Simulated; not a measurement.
System: Al₃Cu, space group Pm-3m (No. 221).

The given structure:
```yaml
crystal:
  lattice:
    - [3.88912, 0.00000, 0.00000]
    - [0.00000, 3.88912, 0.00000]
    - [0.00000, 0.00000, 3.88912]
  atoms:
    - { symbol: Al, position: [0.00000, 0.50000, 0.50000] }
    - { symbol: Al, position: [0.50000, 0.00000, 0.50000] }
    - { symbol: Al, position: [0.50000, 0.50000, 0.00000] }
    - { symbol: Cu, position: [0.00000, 0.00000, 0.00000] }
```

Method: one atom of a crystal moved along a line, all else fixed, by plane-wave density functional theory with PAW datasets, free energies less that of the undisturbed cell; scalar-relativistic. Level: r2SCAN, no spin polarisation.

```tsv
setting	value
wave cutoff	500 eV
k mesh	12×12×12
occupations	Gaussian
smearing width	0.15 eV
k shift	(0, 0, 0) (mesh steps)
start	relaxed
moved atom	4
direction	(0, 0, 1) (Cartesian unit vector)
```

Describe the result: the energy change and force along the direction (sum over moved atoms) against displacement. The displacement takes the values −0.1000, −0.0333, 0.0000, 0.0667 Å.

The energy rises on both sides of the starting structure, which is therefore the lowest of these points. The energy change is 0.0108 eV/cell at displacement −0.1000 Å and 0.0048 eV/cell at 0.0667 Å; the lowest computed point is at displacement 0.0000 Å (0.0000 eV/cell). The force along the direction (sum over moved atoms) falls from 0.2178 eV/Å at displacement −0.1000 Å to −0.1441 eV/Å at 0.0667 Å, and changes sign near 0.000 Å.

| displacement (Å) | energy change (eV/cell) | force along the direction (sum over moved atoms) (eV/Å) |
| --- | --- | --- |
| −0.1000 | 0.0108 | 0.2178 |
| −0.0333 | 0.0012 | 0.0716 |
| 0.0000 | 0.0000 | 0.0000 |
| 0.0667 | 0.0048 | −0.1441 |

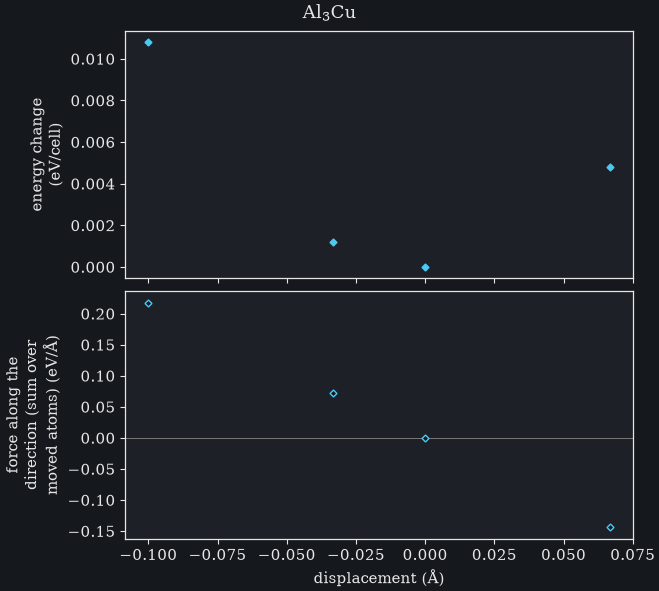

Cost: 4 of the runs behind this (r2SCAN single point; inputs of 4 atoms) needed 28 to 84 s of wall time each, on one thread of Intel Xeon at 2.5 GHz (Skylake/Cascade Lake). Launch command: `dft run input.yaml --threads 1 --pin off --max-ram 2560MiB --backend cpu --events-out ev --progress --plain --runs-dir out`. The hosts were shared, so the times are rough. The program was a development build.
